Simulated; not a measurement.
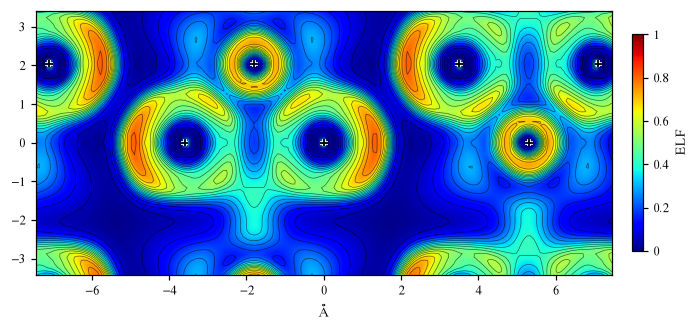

The electron localisation function on a plane through atoms (crosses mark nuclei in the plane).

The calculation used DFT, PBE, plane waves, PAW.

Candidates:
A. Te₂W, a = 3.54 Å, b = 3.54 Å, c = 14.21 Å, α = 90.00°, β = 90.00°, γ = 120.00°. Space group P6₃/mmc; a cell that goes back to a database of computed crystals (as listed there, or changed since), not necessarily the ambient phase; started from the database structure prototype, which need not be the ambient phase; computed pressure about 2 GPa in this cell.
B. BaTiO₃, a = 3.96 Å, b = 5.72 Å, c = 5.75 Å, α = 90.00°, β = 90.00°, γ = 90.00°. Space group Amm2; a cell that goes back to a database of computed crystals (as listed there, or changed since), not necessarily the ambient phase; started from the database structure prototype, which need not be the ambient phase; computed pressure about 3 GPa in this cell; computed without spin polarisation.

**Which system is this?**

Candidate A: Te₂W on the (110) plane of the conventional cell, which holds Te and W. Te–W (2.72 Å): the ELF is about 0.60 at the midpoint.

Timing: of two timed runs behind this (PBE band structure; inputs of 5 to 6 atoms), the shorter needed 5.8 s of wall time and the longer 12 s, on 2 threads of AMD EPYC 7R13 (Zen 3). The hosts were shared with other jobs. The program was a development build.
